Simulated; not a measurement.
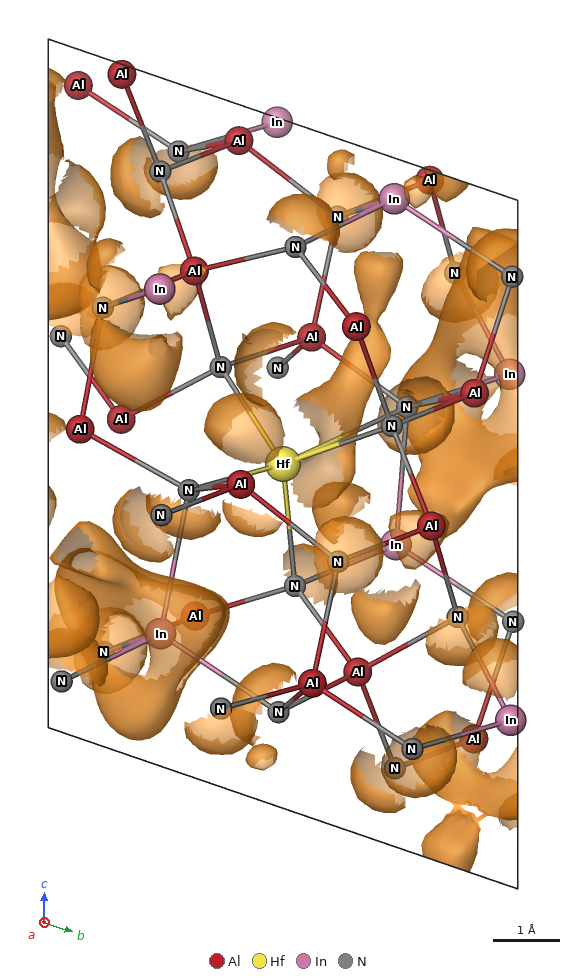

*Hf on an indium site in Al2InN3 (48-site supercell, charge +1 at the neutral defect's positions). Change of density from the neutral defect, for each electron removed, positive where density is lost: orange surfaces at +0.004, none at −0.004 1/Å³, in the supercell (defect at the centre) seen along the a axis (the regions close to the nuclei are left out). Cores are masked to 0.8 Å (Al), 1.0 Å (Hf), 0.9 Å (In) and 0.6 Å (N).*

Host space group Cmc2_1; k mesh 2×2×2, Gaussian smearing of 0.05 eV; spin-polarised; the charge is compensated by a uniform background, with no correction for the cell's size. The host cell comes from a database of computed structures, not from a measurement. Periodic copies of the defect are only 7.7 Å apart, so its states may overlap. The defect started at one place with small seeded moments; other sites and spin states weren't tried.

All numbers below come from DFT PBE, scalar-relativistic, plane waves, PAW.

Core electrons are frozen (PAW), so the fields are smoothed inside the atomic spheres.

Where does the charge come from or go?

Answer. The map is the change of the whole density, so it holds the host's screening as well as the carrier: under 10 % of it stands above the even share that like atoms far from the site hold, and about 15 % lies on the five atoms within 2.1 Å of the site, out of 48.
- Shares are sums over atomic cells sized by the Bader volumes.
- Neither charge state keeps a moment in this calculation; in the one with an odd electron count both spins share partly filled bands, which isn't shown to be the ground state.
- The neutral cell has no gap at its Fermi level: its highest electrons sit in a partly filled band, so moments needn't be whole; PBE's narrow gaps, its spreading of carriers and the small cell can add to this.

Run times: 4 timed runs behind this (inputs of 48 atoms) took 4.6 s to 2.4 min of wall time each, on 4 threads of Intel Xeon 6975P-C (Granite Rapids). Launch command: `dft run input.yaml --threads 4 --pin off --max-ram 10240MiB --backend cpu --events-out ev --progress --plain --runs-dir out`. The machines were shared with other jobs. The program was a development build.
